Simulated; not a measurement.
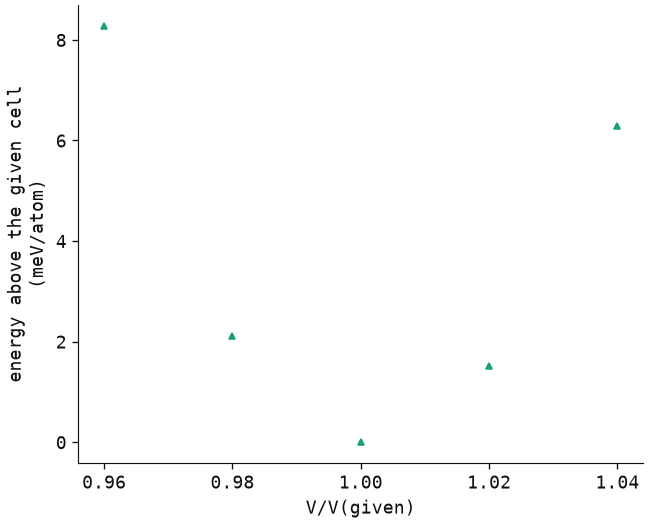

The plot gives the computed energy above the given cell against V/V(given).

Method: plane-wave density functional theory, PAW datasets, Gaussian smearing 0.05 eV: equation of state, the given zero-pressure cell scaled in volume with shape and atoms relaxed. Level: revPBE with D3(BJ), no spin polarisation. The state reached is without moments.

Q: For which of these solids was it computed?
A. SnPbSe₂, R-3m (No. 166), 27.3 Å³/atom
B. ZrSe₂, P-3m1 (No. 164), 23.4 Å³/atom
C. SbPd, P6_3/mmc (No. 194), 19.8 Å³/atom

A: A, SnPbSe₂: energy above the given cell from 0.00 meV/atom to 8.28 meV/atom. The others give: SbPd, energy above the given cell from 0.00 meV/atom to 13.82 meV/atom; ZrSe₂, energy above the given cell from 0.00 meV/atom to 5.50 meV/atom.

For SbPd, limits of the calculation: no spin-orbit coupling, which matters for these elements.

For SnPbSe₂, limits of the calculation: a gap on the mesh alone may be smaller or close between its points; no spin-orbit coupling, which matters for these elements.

Run times: 15 of the runs behind this (inputs of 3 to 4 atoms) took 2.7 to 7 s of wall time each (median 3.6 s), on 4 threads of Arm Neoverse V1 or Arm Neoverse V2. The hosts were shared with other jobs. The program was a development build.
